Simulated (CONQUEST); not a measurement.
## Geometry relaxation of ZnPt (part 2 of 2)

ZnPt (P1, 2 atoms in the cell); Kohn-Sham DFT of a periodic cell, LDA-VWN, PseudoDojo NC LDA (CONQUEST 1.3); 4×4×4 k-mesh, fermi-dirac of 0.05 eV, collinear spins. The structure derives from an entry of the Crystallography Open Database. The run did not end well. The settings are looser than a standard set-up, so the numbers are not reference values.

Geometry of the input (Å; fractional positions):
```
2.8640  0.0000  0.0000
0.0000  2.8640  0.0000
0.0000  0.0000  3.5100
Pt 0.0143  0.0181  0.0286
Zn 0.5187  0.4861  0.5372
```

**The program's output, continued**
```
    Force Residual:              0.02192620 Ha/A
    Maximum force:               0.02642379 Ha/A
    Force tolerance:             0.00188973 Ha/A
    Energy change:              -0.00018577 Ha
      single_step: initial energy is      -339.465561 Ha
      PulayMixSC: Starting Pulay mixing, A_up =  0.300 A_dn =  0.300
      PulayMixSC: Spin populations are to be relaxed.
      PulayMixSC: with Kerker preconditioning, q0 =  0.100
          Harris-Foulkes Energy            :      -339.465555810015871 Ha
          Free Energy (E-TS)               :      -339.465853628816774 Ha
      PulayMixSC: Pulay iteration     1 residual:              0.54096E-05
          Harris-Foulkes Energy            :      -339.465555721834448 Ha
          Free Energy (E-TS)               :      -339.465853540529736 Ha
      PulayMixSC: Pulay iteration     2 residual:              0.40311E-05
          Harris-Foulkes Energy            :      -339.465555597518005 Ha
          Free Energy (E-TS)               :      -339.465853414609455 Ha
      PulayMixSC: Pulay iteration     3 residual:              0.54639E-06
      PulayMixSC: Reached SCF tolerance of  0.54639E-06 after      3 iterations
      | Number of electrons (u/d)=        19.000030       19.000012
      | GS Energy as E-(1/2)TS   =      -339.465704506063730 Ha
      | Free Energy as E-TS      =      -339.465853414609455 Ha
      |* Harris-Foulkes energy   =      -339.465555597518005 Ha
      |* DFT total energy        =      -339.465555593991837 Ha
      get_E_and_F: Change in energy during last step of electronic optimisation:  0.12432E-06
      back_lm: Initial energy is      -339.465561 Ha
      PulayMixSC: Starting Pulay mixing, A_up =  0.300 A_dn =  0.300
      PulayMixSC: Spin populations are to be relaxed.
      PulayMixSC: with Kerker preconditioning, q0 =  0.100
          Harris-Foulkes Energy            :      -339.465555137784065 Ha
          Free Energy (E-TS)               :      -339.465852969668333 Ha
      PulayMixSC: Pulay iteration     1 residual:              0.82161E-05
          Harris-Foulkes Energy            :      -339.465554900186874 Ha
          Free Energy (E-TS)               :      -339.465852732045676 Ha
      PulayMixSC: Pulay iteration     2 residual:              0.61538E-05
          Harris-Foulkes Energy            :      -339.465554588246050 Ha
          Free Energy (E-TS)               :      -339.465852415039080 Ha
      PulayMixSC: Pulay iteration     3 residual:              0.86081E-06
      PulayMixSC: Reached SCF tolerance of  0.86081E-06 after      3 iterations
      | Number of electrons (u/d)=        19.000034       19.000014
      | GS Energy as E-(1/2)TS   =      -339.465703501642565 Ha
      | Free Energy as E-TS      =      -339.465852415039080 Ha
      |* Harris-Foulkes energy   =      -339.465554588246050 Ha
      |* DFT total energy        =      -339.465554579626769 Ha
      get_E_and_F: Change in energy during last step of electronic optimisation:  0.31194E-06
      PulayMixSC: Starting Pulay mixing, A_up =  0.300 A_dn =  0.300
      PulayMixSC: Spin populations are to be relaxed.
      PulayMixSC: with Kerker preconditioning, q0 =  0.100
          Harris-Foulkes Energy            :      -339.465565586724324 Ha
          Free Energy (E-TS)               :      -339.465863410706504 Ha
      PulayMixSC: Pulay iteration     1 residual:              0.40164E-05
          Harris-Foulkes Energy            :      -339.465565591076313 Ha
          Free Energy (E-TS)               :      -339.465863410459121 Ha
      PulayMixSC: Pulay iteration     2 residual:              0.30068E-05
          Harris-Foulkes Energy            :      -339.465565465545069 Ha
          Free Energy (E-TS)               :      -339.465863283337796 Ha
      PulayMixSC: Pulay iteration     3 residual:              0.42103E-06
      PulayMixSC: Reached SCF tolerance of  0.42103E-06 after      3 iterations
      | Number of electrons (u/d)=        19.000035       19.000013
      | GS Energy as E-(1/2)TS   =      -339.465714374441461 Ha
      | Free Energy as E-TS      =      -339.465863283337796 Ha
      |* Harris-Foulkes energy   =      -339.465565465545069 Ha
      |* DFT total energy        =      -339.465565463479493 Ha
      get_E_and_F: Change in energy during last step of electronic optimisation:  0.12553E-06
      PulayMixSC: Starting Pulay mixing, A_up =  0.300 A_dn =  0.300
      PulayMixSC: Spin populations are to be relaxed.
      PulayMixSC: with Kerker preconditioning, q0 =  0.100
          Harris-Foulkes Energy            :      -339.465564728308095 Ha
          Free Energy (E-TS)               :      -339.465862545253799 Ha
      PulayMixSC: Pulay iteration     1 residual:              0.20858E-05
          Harris-Foulkes Energy            :      -339.465564701169171 Ha
          Free Energy (E-TS)               :      -339.465862517671894 Ha
      PulayMixSC: Pulay iteration     2 residual:              0.15599E-05
          Harris-Foulkes Energy            :      -339.465564669972480 Ha
          Free Energy (E-TS)               :      -339.465862483552883 Ha
      PulayMixSC: Pulay iteration     3 residual:              0.21907E-06
      PulayMixSC: Reached SCF tolerance of  0.21907E-06 after      3 iterations
      | Number of electrons (u/d)=        19.000034       19.000014
      | GS Energy as E-(1/2)TS   =      -339.465713576762710 Ha
      | Free Energy as E-TS      =      -339.465862483552883 Ha
      |* Harris-Foulkes energy   =      -339.465564669972480 Ha
      |* DFT total energy        =      -339.465564669410696 Ha
      get_E_and_F: Change in energy during last step of electronic optimisation:  0.31197E-07
      PulayMixSC: Starting Pulay mixing, A_up =  0.300 A_dn =  0.300
      PulayMixSC: Spin populations are to be relaxed.
      PulayMixSC: with Kerker preconditioning, q0 =  0.100
          Harris-Foulkes Energy            :      -339.465563221437492 Ha
          Free Energy (E-TS)               :      -339.465861034708325 Ha
      PulayMixSC: Pulay iteration     1 residual:              0.11138E-05
          Harris-Foulkes Energy            :      -339.465563212032862 Ha
          Free Energy (E-TS)               :      -339.465861024721505 Ha
      PulayMixSC: Pulay iteration     2 residual:              0.83130E-06
      PulayMixSC: Reached SCF tolerance of  0.83130E-06 after      2 iterations
      | Number of electrons (u/d)=        19.000014       18.999999
      | GS Energy as E-(1/2)TS   =      -339.465712118377212 Ha
      | Free Energy as E-TS      =      -339.465861024721505 Ha
      |* Harris-Foulkes energy   =      -339.465563212032862 Ha
      |* DFT total energy        =      -339.465563206372394 Ha
      get_E_and_F: Change in energy during last step of electronic optimisation:  0.94046E-08
      PulayMixSC: Starting Pulay mixing, A_up =  0.300 A_dn =  0.300
      PulayMixSC: Spin populations are to be relaxed.
      PulayMixSC: with Kerker preconditioning, q0 =  0.100
          Harris-Foulkes Energy            :      -339.465562103098478 Ha
          Free Energy (E-TS)               :      -339.465859917827117 Ha
      PulayMixSC: Pulay iteration     1 residual:              0.61228E-06
      PulayMixSC: reached SCF residual of  0.61228E-06 after      1 iterations
      | Number of electrons (u/d)=        19.000001       18.999999
      | GS Energy as E-(1/2)TS   =      -339.465711010462769 Ha
      | Free Energy as E-TS      =      -339.465859917827117 Ha
      |* Harris-Foulkes energy   =      -339.465562103098478 Ha
      |* DFT total energy        =      -339.465562100466514 Ha
      get_E_and_F: Change in energy during last step of electronic optimisation:  0.11089E-05

WARNING: Electronic structure dE is similar to atom movement dE; increase tolerance      0.000001108934     -0.000001447929

      PulayMixSC: Starting Pulay mixing, A_up =  0.300 A_dn =  0.300
      PulayMixSC: Spin populations are to be relaxed.
      PulayMixSC: with Kerker preconditioning, q0 =  0.100
          Harris-Foulkes Energy            :      -339.465561523266103 Ha
          Free Energy (E-TS)               :      -339.465859333631158 Ha
      PulayMixSC: Pulay iteration     1 residual:              0.35761E-06
      PulayMixSC: reached SCF residual of  0.35761E-06 after      1 iterations
      | Number of electrons (u/d)=        19.000000       19.000000
      | GS Energy as E-(1/2)TS   =      -339.465710428448631 Ha
      | Free Energy as E-TS      =      -339.465859333631158 Ha
      |* Harris-Foulkes energy   =      -339.465561523266103 Ha
      |* DFT total energy        =      -339.465561522493772 Ha
      get_E_and_F: Change in energy during last step of electronic optimisation:  0.57983E-06

WARNING: Electronic structure dE is similar to atom movement dE; increase tolerance      0.000000579832     -0.000000868097

      PulayMixSC: Starting Pulay mixing, A_up =  0.300 A_dn =  0.300
      PulayMixSC: Spin populations are to be relaxed.
      PulayMixSC: with Kerker preconditioning, q0 =  0.100
          Harris-Foulkes Energy            :      -339.465561117673076 Ha
          Free Energy (E-TS)               :      -339.465858929628098 Ha
      PulayMixSC: Pulay iteration     1 residual:              0.23861E-06
      PulayMixSC: reached SCF residual of  0.23861E-06 after      1 iterations
      | Number of electrons (u/d)=        19.000000       19.000000
      | GS Energy as E-(1/2)TS   =      -339.465710023650615 Ha
      | Free Energy as E-TS      =      -339.465858929628098 Ha
      |* Harris-Foulkes energy   =      -339.465561117673076 Ha
      |* DFT total energy        =      -339.465561117396987 Ha
      get_E_and_F: Change in energy during last step of electronic optimisation:  0.40559E-06

WARNING: Electronic structure dE is similar to atom movement dE; increase tolerance      0.000000405593     -0.000000462504

      PulayMixSC: Starting Pulay mixing, A_up =  0.300 A_dn =  0.300
      PulayMixSC: Spin populations are to be relaxed.
      PulayMixSC: with Kerker preconditioning, q0 =  0.100
          Harris-Foulkes Energy            :      -339.465560942136676 Ha
          Free Energy (E-TS)               :      -339.465858752075803 Ha
      PulayMixSC: Pulay iteration     1 residual:              0.19172E-06
      PulayMixSC: reached SCF residual of  0.19172E-06 after      1 iterations
      | Number of electrons (u/d)=        19.000000       19.000000
      | GS Energy as E-(1/2)TS   =      -339.465709847106211 Ha
      | Free Energy as E-TS      =      -339.465858752075803 Ha
      |* Harris-Foulkes energy   =      -339.465560942136676 Ha
      |* DFT total energy        =      -339.465560941983199 Ha
      get_E_and_F: Change in energy during last step of electronic optimisation:  0.17554E-06

WARNING: Electronic structure dE is similar to atom movement dE; increase tolerance      0.000000175536     -0.000000286968

      PulayMixSC: Starting Pulay mixing, A_up =  0.300 A_dn =  0.300
      PulayMixSC: Spin populations are to be relaxed.
      PulayMixSC: with Kerker preconditioning, q0 =  0.100
          Harris-Foulkes Energy            :      -339.465560808554358 Ha
          Free Energy (E-TS)               :      -339.465858619486994 Ha
      PulayMixSC: Pulay iteration     1 residual:              0.17579E-06
      PulayMixSC: reached SCF residual of  0.17579E-06 after      1 iterations
      | Number of electrons (u/d)=        19.000000       19.000000
      | GS Energy as E-(1/2)TS   =      -339.465709714020704 Ha
      | Free Energy as E-TS      =      -339.465858619486994 Ha
      |* Harris-Foulkes energy   =      -339.465560808554358 Ha
      |* DFT total energy        =      -339.465560808424925 Ha
      get_E_and_F: Change in energy during last step of electronic optimisation:  0.13358E-06

WARNING: Electronic structure dE is similar to atom movement dE; increase tolerance      0.000000133582     -0.000000153385

      PulayMixSC: Starting Pulay mixing, A_up =  0.300 A_dn =  0.300
      PulayMixSC: Spin populations are to be relaxed.
      PulayMixSC: with Kerker preconditioning, q0 =  0.100
          Harris-Foulkes Energy            :      -339.465560697368403 Ha
          Free Energy (E-TS)               :      -339.465858510862120 Ha
      PulayMixSC: Pulay iteration     1 residual:              0.17013E-06
      PulayMixSC: reached SCF residual of  0.17013E-06 after      1 iterations
      | Number of electrons (u/d)=        19.000000       19.000000
      | GS Energy as E-(1/2)TS   =      -339.465709604115261 Ha
      | Free Energy as E-TS      =      -339.465858510862120 Ha
      |* Harris-Foulkes energy   =      -339.465560697368403 Ha
      |* DFT total energy        =      -339.465560697240221 Ha
      get_E_and_F: Change in energy during last step of electronic optimisation:  0.11119E-06

WARNING: Electronic structure dE is similar to atom movement dE; increase tolerance      0.000000111186     -0.000000042199

      PulayMixSC: Starting Pulay mixing, A_up =  0.300 A_dn =  0.300
      PulayMixSC: Spin populations are to be relaxed.
      PulayMixSC: with Kerker preconditioning, q0 =  0.100
          Harris-Foulkes Energy            :      -339.465560680801502 Ha
          Free Energy (E-TS)               :      -339.465858493159544 Ha
      PulayMixSC: Pulay iteration     1 residual:              0.16945E-06
      PulayMixSC: reached SCF residual of  0.16945E-06 after      1 iterations
      | Number of electrons (u/d)=        19.000000       19.000000
      | GS Energy as E-(1/2)TS   =      -339.465709586980495 Ha
      | Free Energy as E-TS      =      -339.465858493159544 Ha
      |* Harris-Foulkes energy   =      -339.465560680801502 Ha
      |* DFT total energy        =      -339.465560680668659 Ha
      get_E_and_F: Change in energy during last step of electronic optimisation:  0.16567E-07

WARNING: Electronic structure dE is similar to atom movement dE; increase tolerance      0.000000016567     -0.000000025632

  Error in process    1
  Failed to reduce energy in backtrack_linemin.  Final step size:       0.000967880192

MPI_ABORT
```

**File coords.dat**
```
    2.8640000000     0.0000000000     0.0000000000
    0.0000000000     2.8640000000     0.0000000000
    0.0000000000     0.0000000000     3.5100000000
2
  0.0410439840   0.0518756320   0.1004351400 1 T T T
  1.4856742240   1.3921388480   1.8854842500 2 T T T
```

**File coord_next.dat**
```
      5.41217562331121993      0.00000000000000000      0.00000000000000000
      0.00000000000000000      5.41217562331121993      0.00000000000000000
      0.00000000000000000      0.00000000000000000      6.63293870035697619
       2
      0.02144448827183628      0.01693312796699506      0.30857547929857110     1  T  T  T
      2.70831216499962135      2.71193316589227784      3.63928017563060102     2  T  T  T
```

**Trajectory as extended XYZ (Å, eV, eV/Å), 5 frames, from step=0 to step=4**
```
2
Lattice="2.8640 0.0000 0.0000 0.0000 2.8640 0.0000 0.0000 0.0000 3.5100" Properties=species:S:1:pos:R:3:forces:R:3 step=0 energy=-9237.04956
Pt    0.0410    0.0519    0.1004   -0.0720  -0.5453   0.4692
Zn    1.4857    1.3921    1.8855   -2.9961   3.5053   1.9796
2
Lattice="2.8640 0.0000 0.0000 0.0000 2.8640 0.0000 0.0000 0.0000 3.5100" Properties=species:S:1:pos:R:3:forces:R:3 step=1 energy=-9237.25833
Pt    0.0403    0.0463    0.1053   -0.8342  -1.9779   3.9881
Zn    1.4548    1.4282    1.9059   -1.8694   1.1668  -0.9659
2
Lattice="2.8640 0.0000 0.0000 0.0000 2.8640 0.0000 0.0000 0.0000 3.5100" Properties=species:S:1:pos:R:3:forces:R:3 step=2 energy=-9237.28042
Pt    0.0318    0.0266    0.1457   -0.8506  -0.8098  -0.4285
Zn    1.4394    1.4357    1.8934   -0.4033  -0.0459   2.5644
2
Lattice="2.8640 0.0000 0.0000 0.0000 2.8640 0.0000 0.0000 0.0000 3.5100" Properties=species:S:1:pos:R:3:forces:R:3 step=3 energy=-9237.32343
Pt    0.0208    0.0143    0.1475   -0.6415  -0.3530   1.5378
Zn    1.4332    1.4354    1.9197    0.1733  -0.1914  -0.1730
2
Lattice="2.8640 0.0000 0.0000 0.0000 2.8640 0.0000 0.0000 0.0000 3.5100" Properties=species:S:1:pos:R:3:forces:R:3 step=4 energy=-9237.32849
Pt    0.0114    0.0090    0.1633   -0.3072  -0.1632   0.7190
Zn    1.4332    1.4351    1.9258    0.0574  -0.2047  -0.1696
```

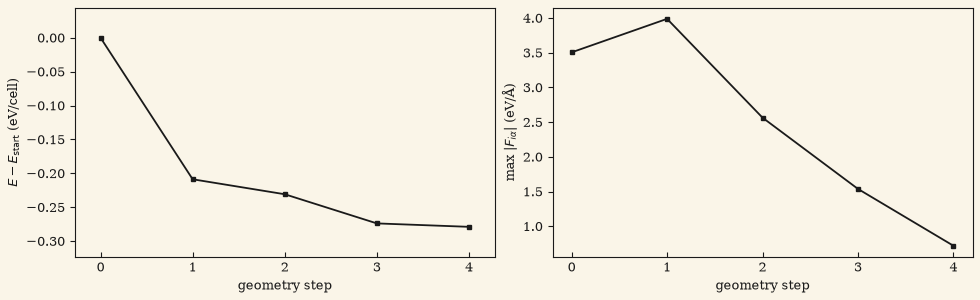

Figure 1. Progress of the relaxation, step by step (steps are counted from 0).

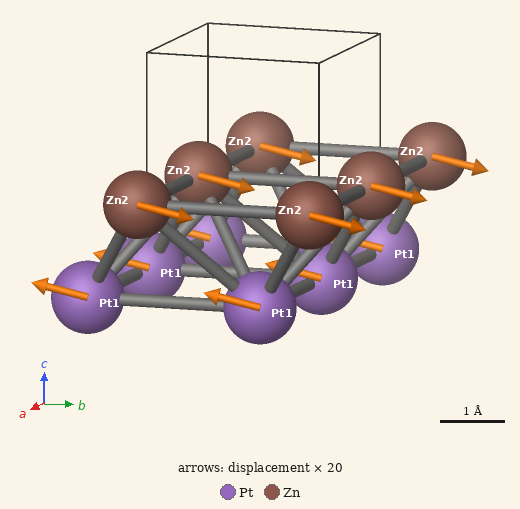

Figure 2. The starting structure with the displacements as orange arrows, magnified 20 times (ball-and-stick view of the cell of the calculation, repeated 3 × 2 × 1, seen slightly off an axis). The run failed before the relaxation converged. The largest moves, 0.046 Å, are those of Pt1 and Zn2. Largest moves by element: Pt 0.046 Å, Zn 0.046 Å. The cell stays as it was. Distances before and after: Pt1–Zn2 2.756 → 2.682 Å. The space group (tolerance 0.01 Å) goes from P1 (No. 1) to Cm (No. 8). The energy falls by 0.279 eV per cell of the calculation in 4 geometry steps. Largest force component: 3.5 eV/Å at the start, 0.72 eV/Å at the end. (Atoms are counted from 1 in the order of the input.)

**Outcome**

```csv
quantity,value
outcome,ended with an error
space group (tolerance 0.01 Å),P1 (1) → Cm (8)
final volume,28.79 Å³
final cell,"a = 2.864 Å, b = 2.864 Å, c = 3.510 Å, α = 90.00°, β = 90.00°, γ = 90.00°"
```

**What went wrong**

Settings noted for this run: SC.KerkerPreCondition set to T. The run ended with an error. Further notes kept with the run: Error: Failed to reduce energy in backtrack_linemin.  Final step size:       0.000967880192; read_and_write: Functional in input file differs to pseudopotential but proceeding: -1007 -1012; back_lm:: Electronic structure dE is similar to atom movement dE; increase tolerance 0.000001108934 -0.000001447929; back_lm:: Electronic structure dE is similar to atom movement dE; increase tolerance 0.000000579832 -0.000000868097; back_lm:: Electronic structure dE is similar to atom movement dE; increase tolerance 0.000000405593 -0.000000462504. Points of doubt noted for this run: output prints bohr positions as angstrom; small atomic basis.

Hardware: one thread of AMD EPYC 9R45 (Zen 5). The host was shared with other jobs.
